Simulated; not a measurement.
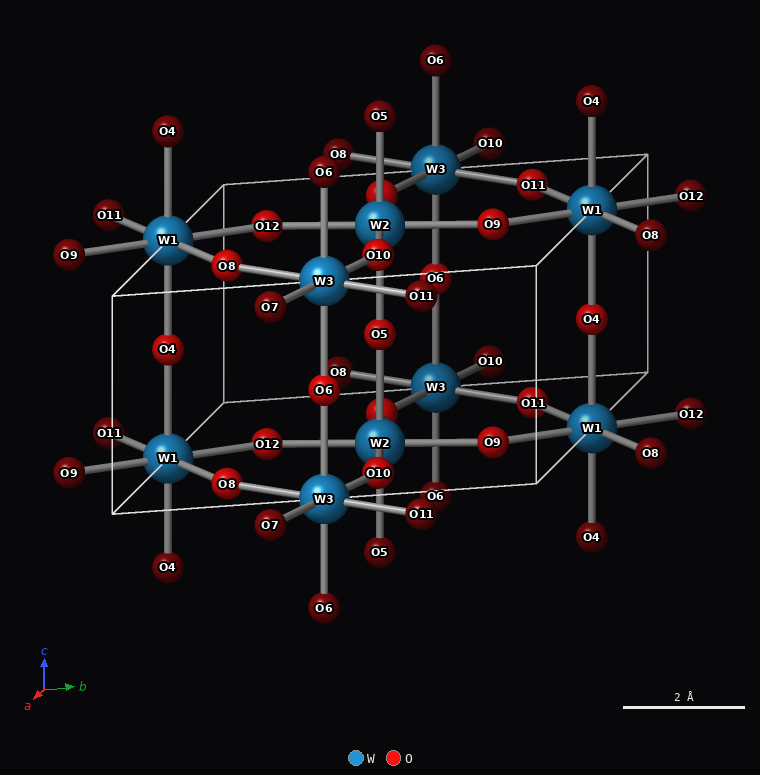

**Figure 1.** The input geometry (ball-and-stick view of the cell of the calculation, seen slightly off an axis; neighbours outside the cell are drawn fainter; atoms are numbered from 1 in the order of the input). Near neighbours in the crystal (not all of them lie inside the picture): W has 6 O at 1.87 to 1.88 Å; O has 2 W at 1.87 to 1.88 Å.

# Run report: WO3, single-point calculation

The run: single-point calculation of WO3 (12 atoms in the cell). Method and program: DFT, LDA, plane waves, PAW, PAW set soft_1, Ueff = 20 eV on W d, no spin polarisation.

The structure derives from an entry of the Crystallography Open Database. Some settings of this run were made unusual or wrong on purpose. Figures and captions count atoms from 1; the log counts them from 0 in places.

### Input
```yaml
crystal:
  lattice:
    - [7.2859863724, 0.0, 0.0]
    - [-3.6429931862, 6.3098492901, 0.0]
    - [0.0, 0.0, 3.7455711967]
  atoms:
    - { symbol: W, position: [0.5, 0.0, 0.0] }
    - { symbol: W, position: [0.5, 0.5, 0.0] }
    - { symbol: W, position: [0.0, 0.5, 0.0] }
    - { symbol: O, position: [0.5, 0.0, 0.5] }
    - { symbol: O, position: [0.5, 0.5, 0.5] }
    - { symbol: O, position: [0.0, 0.5, 0.5] }
    - { symbol: O, position: [0.2147346815, 0.4294693631, 0.0] }
    - { symbol: O, position: [0.7852653185, 0.2147346815, 0.0] }
    - { symbol: O, position: [0.5705306369, 0.7852653185, 0.0] }
    - { symbol: O, position: [0.7852653185, 0.5705306369, 0.0] }
    - { symbol: O, position: [0.2147346815, 0.7852653185, 0.0] }
    - { symbol: O, position: [0.4294693631, 0.2147346815, 0.0] }
basis:
  ecutwfc: 520.0
kpoints:
  mp_grid: { grid: [6, 6, 8] }
hamiltonian:
  xc: lda
  pseudopotentials: { kind: paw, paw: { folder: soft_1 } }
  hubbard: { sites: [{ species: W, l: d, u_eff: 20.0 }] }
scf:
  occupations: { method: gaussian, width: 0.05 }
  max_iter: 75
output:
  forces: true
  eigenvalues: true
  stress: true
```

Run as:
```bash
dft run input.yaml --threads 4 --pin off --max-ram 8192MiB --backend cpu --events-out ev --progress --plain --runs-dir out
```

### Output
```
Warning: [file] the record states the generating functional pbe (its physics header spells it `PBE`), which answers neither for hamiltonian.xc's functional nor for the lda family's — results may be inconsistent (PPs are generated against a specific XC)
Warning: [file] the record states the generating functional pbe (its physics header spells it `PBE`), which answers neither for hamiltonian.xc's functional nor for the lda family's — results may be inconsistent (PPs are generated against a specific XC)
W: projections on atomic orbitals take those of the free atom [Kr 4d10 4f14] 5s2 5p6 5d4 6s2, of charge +0.00 (hamiltonian.pseudopotentials.projection_atoms); the dataset's partial waves leave at most 6.5e-5 of an orbital's norm unspanned inside its sphere
O: projections on atomic orbitals take those of the free atom [He] 2s2 2p4, of charge +0.00 (hamiltonian.pseudopotentials.projection_atoms); the dataset's partial waves leave at most 1.9e-8 of an orbital's norm unspanned inside its sphere
Engine: dft, aarch64-unknown-linux-gnu
Pseudopotentials: kind: paw
Pseudopotential: W, paw, valence charge 14, recommended cutoff 420 eV (normal), [file]
Pseudopotential: O, paw, valence charge 6, recommended cutoff 420 eV (normal), [file]
Functional definition: SPW92
  exchange = slater_x
  correlation = pw_c
Crystal: 12 atoms, lattice volume = 172.197 Å³
Basis set: ecut = 520 eV, 4639 PW (Γ)
Bands: 60, of which v1, the nominal top of the filled ones, is band 48 counted from 1 (47 counted from 0)
Symmetry: 24 space group operations
Space group: P6/mmm (ITA 191), of the structure as read, at distance tolerance 5.6e-5 Å
k-points: 35 of 288
Non-local potential: W, projectors of the file, l = 0: 3, l = 1: 2, l = 2: 2, l = 3: 1
Non-local potential: O, projectors of the file, l = 0: 2, l = 1: 2, l = 2: 1
PAW form: soft (Blöchl's): semilocal exchange-correlation on the pseudo side does not see the compensation charge
PAW frozen core: W, regenerated for the run's functional, and the local potential with it (the file was generated under x = pbe(κ = 0.804, μ = 0.2195149727645171), c = pbe(β = 0.06672455060314922))
PAW frozen core: O, regenerated for the run's functional, and the local potential with it (the file was generated under x = pbe(κ = 0.804, μ = 0.2195149727645171), c = pbe(β = 0.06672455060314922))
PAW one-centre angular grid: W, 590 points (default); XC on 64 Gauss nodes
PAW one-centre angular grid: O, 110 points (default); XC on 64 Gauss nodes
Initial density: superposition of atomic densities (chi_scale 0.1, normalization cell, long waves of neutral atoms under a Hubbard term (reshape's long-wave potential 0.06 eV rms, cloud 2.28 Å wide))
Initial wavefunctions: pseudopotential atomic-orbital guess
Functional: x = slater, c = lda
SCF iter   1: F=—  HF=-35333.896478 eV  |F-HF|=—  |Δ(HF+E_count)|=         —  Δρ=1.58e-1  dr2=4.16e1  ethr=3.10e-3  ⟨swp⟩=6.1  Hψ=7614  notcnv=0  defer=7
preconditioner: auto → Resta (q_TF=auto, 2.475 Å⁻¹)  ε∞=4.0  [insulator: Δε(μ)=4.617 eV  Ē_g=13.843 eV  σ=0.050 eV  W_gap=1.00  n_scr=44 (ndim 8)  ℏωp=24.0 eV  f_vac=0.188  D(μ)=0.00/eV (n_scr^D=0)  ε∞_Penn≈4.0]
SCF iter   2: F=—  HF=-35326.230130 eV  |F-HF|=—  |Δ(HF+E_count)|=    7.67e0  Δρ=4.84e-2  dr2=2.26e0  ethr=3.10e-3  ⟨swp⟩=3.7  Hψ=5651  notcnv=0  defer=125
SCF iter   3: F=—  HF=-35326.083770 eV  |F-HF|=—  |Δ(HF+E_count)|=   1.46e-1  Δρ=2.33e-2  dr2=5.40e-1  ethr=2.36e-3  ⟨swp⟩=2.1  Hψ=3301  notcnv=0  defer=125
SCF iter   4: F=—  HF=-35326.281957 eV  |F-HF|=—  |Δ(HF+E_count)|=   1.98e-1  Δρ=5.26e-3  dr2=2.51e-2  ethr=5.62e-4  ⟨swp⟩=4.0  Hψ=3952  notcnv=0  defer=130
SCF iter   5: F=—  HF=-35326.345060 eV  |F-HF|=—  |Δ(HF+E_count)|=   6.31e-2  Δρ=2.81e-3  dr2=1.26e-2  ethr=2.61e-5  ⟨swp⟩=3.1  Hψ=4599  notcnv=0  defer=138
SCF iter   6: F=—  HF=-35326.350102 eV  |F-HF|=—  |Δ(HF+E_count)|=   5.04e-3  Δρ=1.90e-3  dr2=4.81e-3  ethr=1.31e-5  ⟨swp⟩=2.7  Hψ=3667  notcnv=0  defer=137
SCF iter   7: F=—  HF=-35326.350136 eV  |F-HF|=—  |Δ(HF+E_count)|=   3.37e-5  Δρ=3.66e-4  dr2=1.51e-4  ethr=5.01e-6  ⟨swp⟩=2.0  Hψ=3342  notcnv=0  defer=137
SCF iter   8: F=—  HF=-35326.350215 eV  |F-HF|=—  |Δ(HF+E_count)|=   7.88e-5  Δρ=7.64e-5  dr2=1.47e-5  ethr=1.58e-7  ⟨swp⟩=2.1  Hψ=3228  notcnv=0  defer=137
SCF iter   9: F=—  HF=-35326.350403 eV  |F-HF|=—  |Δ(HF+E_count)|=   1.88e-4  Δρ=3.39e-5  dr2=1.91e-6  ethr=1.53e-8  ⟨swp⟩=2.1  Hψ=3316  notcnv=0  defer=137
SCF iter  10: F=—  HF=-35326.350407 eV  |F-HF|=—  |Δ(HF+E_count)|=   4.08e-6  Δρ=7.82e-6  dr2=1.30e-7  ethr=1.99e-9  ⟨swp⟩=2.5  Hψ=3278  notcnv=0  defer=137
SCF iter  11: F=-35326.350408 eV  HF=-35326.350408 eV  |F-HF|=1.32e-8  |Δ(HF+E_count)|=   5.98e-7  Δρ=5.47e-6  dr2=4.97e-8  ethr=1.04e-10  ⟨swp⟩=14.2  Hψ=10566  notcnv=0
SCF 1 converged in 11 iterations: F = -35326.350408 eV  dr2 = 4.97e-8
  greatest PAW one-centre occupation: 1.000 electrons in one spin orbital (limit 2), on the W atom at site 2 (counted from 0), in its partial waves of l = 0
```

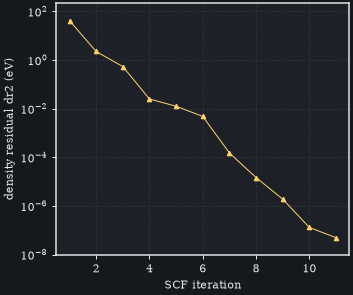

**Figure 2.** Convergence of the self-consistent field: density residual dr2 against the SCF iteration. The residual falls at every step.

```
SCF converged after 11 iterations
Free energy (F): -35326.350408 eV
Harris-Foulkes:  -35326.350408 eV  (|F-HF|=1.32e-8)
Internal energy: -35326.350408 eV  (E = F + TS)
E sigma→0 (E₀):  -35326.350408 eV
Fermi energy:    7.814407 eV
--- Per-component energies (eV) ---
  E_band       = -1156.643629
  E_kinetic    = 2753.867463
  E_local      = -9914.250022  (includes V_loc(G=0)·N_el)
  E_nonlocal   = 436.513619
  E_hartree    = 3969.640273
  E_xc         = -1418.109119
  E_vxc        = -1492.260984  (∫ρ·V_xc dr)
  E_hubbard    = 58.315930  (on-site DFT+U / exact-exchange correction)
  E_vhub       = 29.821428  (the Hubbard potential's part of the band-sum identity)
  E_paw        = -26344.805012  (= ΣΔE_a)
  E_vpaw       = -909.615638  (= ΣTr[D̂ρ^β])
  E_aug_tail   = 0.002031  (compensation charges beyond the density's cutoff)
  E_ewald      = -4869.247610
  E_core_change = 1.722041  (= ΣΔE_core)
  E_smearing   = -0.000000  (= −TS)
  E_closure    = 0.000000  (closes the sum)
  Σ components = -35326.350408   (vs F -35326.350408, Δ=0.00e0)
--- Forces (eV/Å), atoms counted from 1 ---
  atom   1  W      0.00000000    -0.00000000    -0.00000000
  atom   2  W     -0.00000000     0.00000000    -0.00000000
  atom   3  W     -0.00000000     0.00000000     0.00000000
  atom   4  O      0.00000000     0.00000000    -0.00000000
  atom   5  O      0.00000000     0.00000000    -0.00000000
  atom   6  O      0.00000000     0.00000000     0.00000000
  atom   7  O      0.00000000    -0.67982120     0.00000000
  atom   8  O      0.58874243    -0.33991060     0.00000000
  atom   9  O      0.58874243     0.33991060    -0.00000000
  atom  10  O     -0.00000000     0.67982120    -0.00000000
  atom  11  O     -0.58874243     0.33991060     0.00000000
  atom  12  O     -0.58874243    -0.33991060     0.00000000
  max |Σ_I F_I| component: 1.11e-16 eV/Å
--- Stress (GPa, compression-positive) ---
       10.951479       0.000000       0.000000
        0.000000      10.951479       0.000000
        0.000000       0.000000       9.803397
  P = ⅓ Tr σ = 10.5688 GPa (105.688 kbar)
--- Band table (eV; the first three rows and the last of 35) ---
  k-point 0: bands = ["-72.5105", "-72.5065", "-72.5065", "-36.5863", "-36.5863", "-36.5433", "-36.5274", "-36.4970", "-36.4898", "-36.4898", "-36.4323", "-36.4323", "-12.9683", "-12.1884", "-12.1884", "-11.6270", "-11.5993", "-11.5993", "-10.6336", "-10.4228", "-10.4228", "-2.0763", "-1.9505", "-1.9505", "1.2733", "2.1488", "2.3453", "2.4968", "2.4968", "2.6094", "2.8424", "2.8424", "3.0966", "3.3932", "3.3932", "3.6922", "3.6922", "4.0130", "4.1748", "4.1748", "4.5646", "4.5646", "4.5799", "4.5822", "4.6077", "4.6077", "4.6211", "4.6211", "9.6635", "9.6635", "9.7838", "10.2880", "10.2880", "10.4089", "11.3806", "11.3806", "11.5286", "11.8719", "12.0290", "12.0290"]
  k-point 1: bands = ["-72.5106", "-72.5073", "-72.5073", "-36.5856", "-36.5856", "-36.5427", "-36.5266", "-36.5046", "-36.4973", "-36.4973", "-36.4317", "-36.4317", "-12.8827", "-12.0700", "-12.0700", "-11.5281", "-11.5281", "-11.5194", "-10.6239", "-10.4146", "-10.4146", "-2.0743", "-1.9436", "-1.9436", "1.2537", "1.5471", "1.9759", "1.9759", "2.2316", "2.3854", "2.5177", "2.5177", "2.7323", "2.7323", "3.1231", "4.0830", "4.1822", "4.1822", "4.3768", "4.3768", "4.3970", "4.4405", "4.4405", "4.4475", "4.4475", "4.4608", "4.6180", "4.6180", "9.9996", "9.9996", "10.1028", "10.3338", "10.3338", "11.0018", "11.7262", "11.8478", "11.9109", "11.9109", "11.9238", "11.9238"]
  k-point 2: bands = ["-72.5102", "-72.5087", "-72.5087", "-36.5840", "-36.5840", "-36.5412", "-36.5248", "-36.5235", "-36.5160", "-36.5160", "-36.4303", "-36.4303", "-12.7000", "-11.8891", "-11.8891", "-11.2046", "-11.2046", "-11.1905", "-10.6029", "-10.3963", "-10.3963", "-2.0693", "-1.9283", "-1.9283", "-0.0912", "0.1595", "0.1595", "1.3335", "1.6590", "2.0508", "2.0508", "2.5002", "2.6545", "2.6545", "3.1694", "3.4998", "3.9759", "3.9951", "3.9951", "4.1613", "4.1613", "4.2487", "4.2487", "4.5599", "4.5599", "5.1977", "5.2766", "5.2766", "10.3772", "10.3772", "10.8017", "10.8017", "10.8788", "11.5181", "11.6092", "11.8427", "11.8427", "12.3958", "12.3958", "12.6801"]
  k-point 34: bands = ["-72.5108", "-72.5097", "-72.5097", "-36.5758", "-36.5594", "-36.5594", "-36.5474", "-36.5474", "-36.5439", "-36.4749", "-36.4749", "-36.4332", "-11.9268", "-11.9268", "-11.3593", "-10.9630", "-10.8250", "-10.8250", "-10.4593", "-10.4593", "-10.4144", "-2.1833", "-2.1833", "-2.1535", "-0.9550", "-0.9550", "-0.6940", "1.4792", "1.4792", "1.5258", "1.5258", "1.5531", "1.7226", "2.1174", "2.1174", "2.3557", "2.3557", "2.4927", "3.5610", "4.5574", "4.5574", "4.7289", "4.7289", "5.0222", "5.1736", "5.5531", "5.6969", "5.6969", "10.7091", "11.5314", "11.5482", "11.5482", "11.7288", "11.7288", "12.0989", "12.1438", "12.1438", "13.1260", "14.2565", "14.2565"]
Occupation matrices written to [file]
```

### Outcome

```csv
quantity,value
outcome,converged
space group (tolerance 0.01 Å),P6/mmm (191)
electrons treated,96
free energy,−35326.3504 eV
Fermi energy,7.814 eV
gap on the k-point mesh,3.70 eV
pressure,10.57 GPa
largest force (length of the vector),0.680 eV/Å
hardware,"4 threads of Arm Neoverse N1, 98 GiB of memory available, shared host"
wall time,20 s (CPU time 78 s)
peak memory,1 GiB
```

### What went wrong

This input holds a deliberate fault: an enormous or negative U (`hamiltonian.hubbard`). Such a U drives the occupations to unphysical values. The run converged all the same; its numbers are those of the faulty input and shouldn't be used. The program warns: the PAW datasets were made with another functional.
